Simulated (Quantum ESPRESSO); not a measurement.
**Projected density-of-states run of Nb**

System: Nb (P-1, 2 atoms in the cell).
Method: Kohn-Sham DFT of a periodic cell, vdW-DF3-opt1, PseudoDojo 0.5 SR PBE standard, no spin polarisation (Quantum ESPRESSO 7.5).

The structure derives from an entry of the Crystallography Open Database.

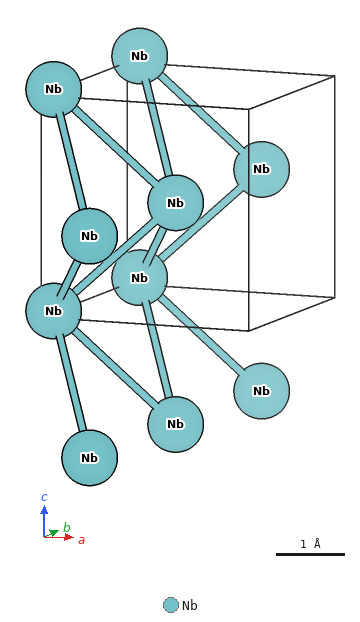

The structure (ball-and-stick view of the cell of the calculation, seen slightly off an axis; bonded neighbours outside the cell are drawn too). An atom can appear more than once, as a periodic image.

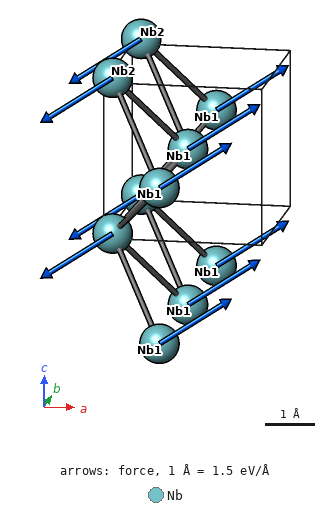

Forces on the atoms as blue arrows (ball-and-stick view of the cell of the calculation, seen slightly off an axis; bonded neighbours outside the cell are drawn too; atoms are numbered from 1 in the order of the input). The largest act on Nb1, Nb2 (2.68 eV/Å). The geometry is not a stationary point of this energy.

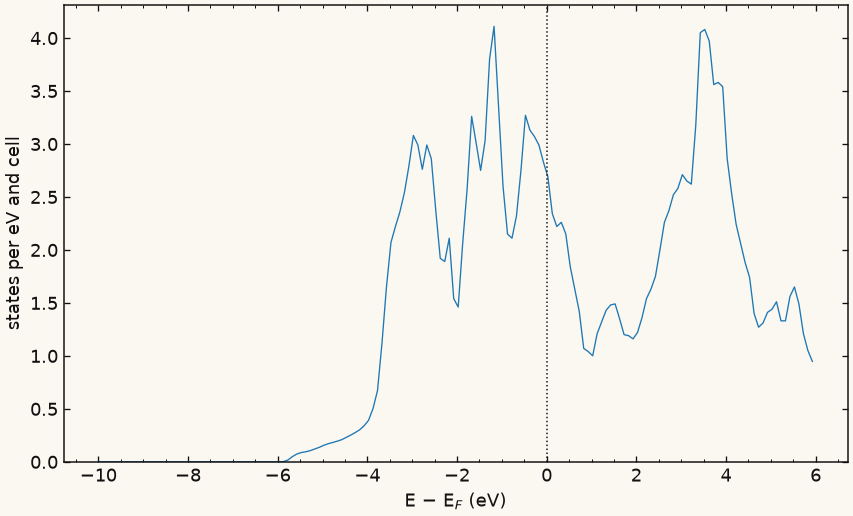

Density of states from the levels on the mesh of the run, whose fine structure reflects that mesh, with energies from the Fermi level of the run. At the top of the window the curve may fall because the computed bands end.

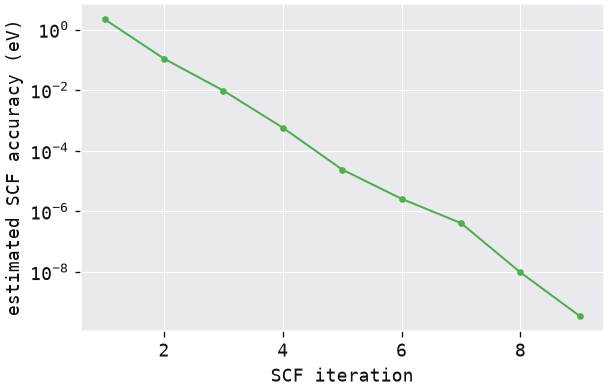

Convergence of the self-consistent field: estimated SCF accuracy against the iteration. The field takes 9 iterations in all.

The input that produced these results follows, with the program's output.

### Input file
```
&CONTROL
  calculation = 'scf'
  prefix = 'pwscf'
  outdir = './tmp'
  pseudo_dir = './pseudo'
  tprnfor = .true.
  tstress = .true.
  disk_io = 'low'
/
&SYSTEM
  ibrav = 0
  nat = 2
  ntyp = 1
  ecutwfc = 82
  nbnd = 20
  input_dft = 'vdw-df3-opt1'
  occupations = 'smearing'
  smearing = 'fd'
  degauss = 0.00734986
/
&ELECTRONS
  conv_thr = 4d-10
  electron_maxstep = 120
  mixing_beta = 0.5
/
ATOMIC_SPECIES
Nb    92.9064 Nb.upf
CELL_PARAMETERS angstrom
   0.0000000000   -3.3279000000    0.0000000000
  -3.3279000000    0.0000000000    0.0000000000
   0.0000000000    0.0000000000   -3.3279000000
ATOMIC_POSITIONS crystal
Nb     0.4451964400    0.4883135200    0.4704438000
Nb     0.0548035600    0.0116864800    0.0295562000
K_POINTS automatic
6 6 6 0 0 0
```

### File nscf.in
```
&CONTROL
  calculation = 'nscf'
  prefix = 'pwscf'
  outdir = './tmp'
  pseudo_dir = './pseudo'
  disk_io = 'low'
/
&SYSTEM
  ibrav = 0
  nat = 2
  ntyp = 1
  ecutwfc = 82
  nbnd = 20
  input_dft = 'vdw-df3-opt1'
  occupations = 'tetrahedra_opt'
/
&ELECTRONS
  conv_thr = 1d-08
  electron_maxstep = 120
  mixing_beta = 0.5
/
ATOMIC_SPECIES
Nb    92.9064 Nb.upf
CELL_PARAMETERS angstrom
   0.0000000000   -3.3279000000    0.0000000000
  -3.3279000000    0.0000000000    0.0000000000
   0.0000000000    0.0000000000   -3.3279000000
ATOMIC_POSITIONS crystal
Nb     0.4451964400    0.4883135200    0.4704438000
Nb     0.0548035600    0.0116864800    0.0295562000
K_POINTS automatic
9 9 9 0 0 0
```

### File projwfc.in
```
&PROJWFC
  prefix = 'pwscf'
  outdir = './tmp'
  filpdos = 'p'
  Emin = 2
  Emax = 27
  DeltaE = 0.05
/
```

Run as:
```bash
OMP_NUM_THREADS=1 pw.x -in pw.in > pw.out
OMP_NUM_THREADS=1 pw.x -in nscf.in > nscf.out
OMP_NUM_THREADS=1 projwfc.x -in projwfc.in > projwfc.out
```

### Output
```
This program is part of the open-source Quantum ESPRESSO suite
     for quantum simulation of materials; please cite
         "P. Giannozzi et al., J. Phys.:Condens. Matter 21 395502 (2009);
         "P. Giannozzi et al., J. Phys.:Condens. Matter 29 465901 (2017);
         "P. Giannozzi et al., J. Chem. Phys. 152 154105 (2020);
          URL
     in publications or presentations arising from this work. More details at

     IMPORTANT: XC functional enforced from input :
     Exchange-correlation= VDW-DF3-OPT1
                           (   1   4  45   0   3   0   0)
     Any further DFT definition will be discarded
     Please, verify this is what you really want

     Message from routine setup:
     using ibrav=0 with symmetry is DISCOURAGED, use correct ibrav instead

     G-vector sticks info
     --------------------
     sticks:   dense  smooth     PW     G-vecs:    dense   smooth      PW
     Sum        1041    1041    305                24885    24885    4067

     Using Slab Decomposition

     bravais-lattice index     =            0
     lattice parameter (alat)  =       6.2888  a.u.
     unit-cell volume          =     248.7181 (a.u.)^3
     number of atoms/cell      =            2
     number of atomic types    =            1
     number of electrons       =        26.00
     number of Kohn-Sham states=           20
     kinetic-energy cutoff     =      82.0000  Ry
     charge density cutoff     =     328.0000  Ry
     scf convergence threshold =      4.0E-10
     mixing beta               =       0.5000
     number of iterations used =            8  plain     mixing
     Exchange-correlation= VDW-DF3-OPT1
                           (   1   4  45   0   3   0   0)

     celldm(1)=   6.288820  celldm(2)=   0.000000  celldm(3)=   0.000000
     celldm(4)=   0.000000  celldm(5)=   0.000000  celldm(6)=   0.000000

     crystal axes: (cart. coord. in units of alat)
               a(1) = (   0.000000  -1.000000   0.000000 )
               a(2) = (  -1.000000   0.000000   0.000000 )
               a(3) = (   0.000000   0.000000  -1.000000 )

     reciprocal axes: (cart. coord. in units 2 pi/alat)
               b(1) = ( -0.000000 -1.000000 -0.000000 )
               b(2) = ( -1.000000 -0.000000 -0.000000 )
               b(3) = ( -0.000000 -0.000000 -1.000000 )

     PseudoPot. # 1 for Nb read from file:
     Nb.upf
     Pseudo is Norm-conserving + core correction, Zval = 13.0
     Generated using ONCVPSP code by D. R. Hamann
     Using radial grid of 1680 points,  6 beta functions with:
                l(1) =   0
                l(2) =   0
                l(3) =   1
                l(4) =   1
                l(5) =   2
                l(6) =   2

     atomic species   valence    mass     pseudopotential
     Nb               13.00    92.90640     Nb( 1.00)

      2 Sym. Ops., with inversion, found ( 1 have fractional translation)

   Cartesian axes

     site n.     atom                  positions (alat units)
         1        Nb     tau(   1) = (  -0.4883135  -0.4451964  -0.4704438  )
         2        Nb     tau(   2) = (  -0.0116865  -0.0548036  -0.0295562  )

     number of k points=   112  Fermi-Dirac smearing, width (Ry)=  0.0073

     Number of k-points >= 100: set verbosity='high' to print them.

     Dense  grid:    24885 G-vectors     FFT dimensions: (  40,  40,  40)

     Initial potential from superposition of free atoms

     starting charge      25.9954, renormalised to      26.0000

     %%%%%%%%%%%%%%%%%%%%%%%%%%%%%%%%%%%%%%%%%%%%%%%%%%%%%%%%%%%%%%%%%%%%%%%%
     %                                                                      %
     % You are using vdW-DF, which was implemented by the Thonhauser group. %
     % Please cite the following two papers that made this development      %
     % possible and the two reviews that describe the various versions:     %
     %                                                                      %
     %   T. Thonhauser et al., PRL 115, 136402 (2015).                      %
     %   T. Thonhauser et al., PRB 76, 125112 (2007).                       %
     %   K. Berland et al., Rep. Prog. Phys. 78, 066501 (2015).             %
     %   D.C. Langreth et al., J. Phys.: Condens. Matter 21, 084203 (2009). %
     %                                                                      %
     % If you are calculating stress with vdW-DF, please also cite:         %
     %                                                                      %
     %   R. Sabatini et al., J. Phys.: Condens. Matter 24, 424209 (2012).   %
     %                                                                      %
     %%%%%%%%%%%%%%%%%%%%%%%%%%%%%%%%%%%%%%%%%%%%%%%%%%%%%%%%%%%%%%%%%%%%%%%%

     %%%%%%%%%%%%%%%%%%%%%%%%%%%%%%%%%%%%%%%%%%%%%%%%%%%%%%%%%%%%%%%%%%%%%%%%
     %                                                                      %
     %  vdW-DF NEWS:                                                        %
     %                                                                      %
     %  * vdW-DF3 is now available. DOI: 10.1021/acs.jctc.0c00471           %
     %    use with input_dft = 'vdW-DF3-opt1' or 'vdW-DF3-opt2'             %
     %                                                                      %
     %  * Unscreened and range-separated hybrid vdW-DF-cx functionals       %
     %    DOI: 10.1063/1.4986522 and 10.1088/1361-648X/ac2ad2               %
     %    use with input_dft = 'vdW-DF-cx0'    and 'vdW-DF-ahcx'            %
     %  * Unscreened and range-separated hybrid vdW-DF2-b86r functionals    %
     %    DOI: 10.1063/1.4986522 and DOI: 10.1103/PhysRevX.12.041003        %
     %    use with input_dft = 'vdW-DF2-br0' and 'vdW-DF2-ahbr'             %
     %                                                                      %
     %%%%%%%%%%%%%%%%%%%%%%%%%%%%%%%%%%%%%%%%%%%%%%%%%%%%%%%%%%%%%%%%%%%%%%%%

     Starting wfcs are   20 randomized atomic wfcs

     Self-consistent Calculation

     iteration #  1     ecut=    82.00 Ry     beta= 0.50
     Davidson diagonalization with overlap
     ethr =  1.00E-02,  avg # of iterations =  3.8

     Threshold (ethr) on eigenvalues was too large:
     Diagonalizing with lowered threshold

     Davidson diagonalization with overlap
     ethr =  5.59E-04,  avg # of iterations =  1.7

     total energy              =    -249.15252955 Ry
     estimated scf accuracy    <       0.15877820 Ry

     iteration #  2     ecut=    82.00 Ry     beta= 0.50
     Davidson diagonalization with overlap
     ethr =  6.11E-04,  avg # of iterations =  2.2

     total energy              =    -249.17051483 Ry
     estimated scf accuracy    <       0.00774365 Ry

     iteration #  3     ecut=    82.00 Ry     beta= 0.50
     Davidson diagonalization with overlap
     ethr =  2.98E-05,  avg # of iterations =  3.7

     total energy              =    -249.17139408 Ry
     estimated scf accuracy    <       0.00071420 Ry

     iteration #  4     ecut=    82.00 Ry     beta= 0.50
     Davidson diagonalization with overlap
     ethr =  2.75E-06,  avg # of iterations =  2.5

     total energy              =    -249.17143607 Ry
     estimated scf accuracy    <       0.00004290 Ry

     iteration #  5     ecut=    82.00 Ry     beta= 0.50
     Davidson diagonalization with overlap
     ethr =  1.65E-07,  avg # of iterations =  1.8

     total energy              =    -249.17143888 Ry
     estimated scf accuracy    <       0.00000176 Ry

     iteration #  6     ecut=    82.00 Ry     beta= 0.50
     Davidson diagonalization with overlap
     ethr =  6.79E-09,  avg # of iterations =  2.7

     total energy              =    -249.17143926 Ry
     estimated scf accuracy    <       0.00000019 Ry

     iteration #  7     ecut=    82.00 Ry     beta= 0.50
     Davidson diagonalization with overlap
     ethr =  7.33E-10,  avg # of iterations =  2.0

     total energy              =    -249.17143930 Ry
     estimated scf accuracy    <       0.00000003 Ry

     iteration #  8     ecut=    82.00 Ry     beta= 0.50
     Davidson diagonalization with overlap
     ethr =  1.05E-10,  avg # of iterations =  2.0

     total energy              =    -249.17143930 Ry
     estimated scf accuracy    <          7.1E-10 Ry

     iteration #  9     ecut=    82.00 Ry     beta= 0.50
     Davidson diagonalization with overlap
     ethr =  2.75E-12,  avg # of iterations =  2.1

     End of self-consistent calculation

     Number of k-points >= 100: set verbosity='high' to print the bands.

     the Fermi energy is    17.4736 ev

!    total energy              =    -249.17143930 Ry
     estimated scf accuracy    <          2.6E-11 Ry
     smearing contrib. (-TS)   =      -0.00624550 Ry
     internal energy E=F+TS    =    -249.16519381 Ry

     The total energy is F=E-TS. E is the sum of the following terms:
     one-electron contribution =     -35.09432728 Ry
     hartree contribution      =      32.07862175 Ry
     xc contribution           =     -52.35948499 Ry
     ewald contribution        =    -193.79000328 Ry

     convergence has been achieved in   9 iterations

     Forces acting on atoms (cartesian axes, Ry/au):

     atom    1 type  1   force =    -0.02132902   -0.08572006   -0.05502739
     atom    2 type  1   force =     0.02132902    0.08572006    0.05502739

     Total force =     0.147179     Total SCF correction =     0.000002

     Computing stress (Cartesian axis) and pressure

          total   stress  (Ry/bohr**3)                   (kbar)     P=       -0.07
   0.00019330  -0.00000454  -0.00000460           28.44       -0.67       -0.68
  -0.00000454  -0.00029468  -0.00001709           -0.67      -43.35       -2.51
  -0.00000460  -0.00001709   0.00009998           -0.68       -2.51       14.71

=------------------------------------------------------------------------------=
   JOB DONE.
=------------------------------------------------------------------------------=
```

### Results in brief

```tsv
quantity	value
outcome	converged
space group (tolerance 0.01 Å)	P-1 (2)
electrons treated	26
free energy	−3390.1501 eV
Fermi energy	17.474 eV
gap on the k-point mesh	none (metallic)
pressure	−0.01 GPa
largest force (length of the vector)	2.676 eV/Å
hardware	1 thread of Intel Xeon (Granite Rapids), 16 GiB of memory available, shared host
wall time	5.1 min
peak memory	0.39 GiB
```

Further notes kept with the run: potentials made for another functional. Points of doubt noted for this run: coarse mesh; potentials made for another functional.
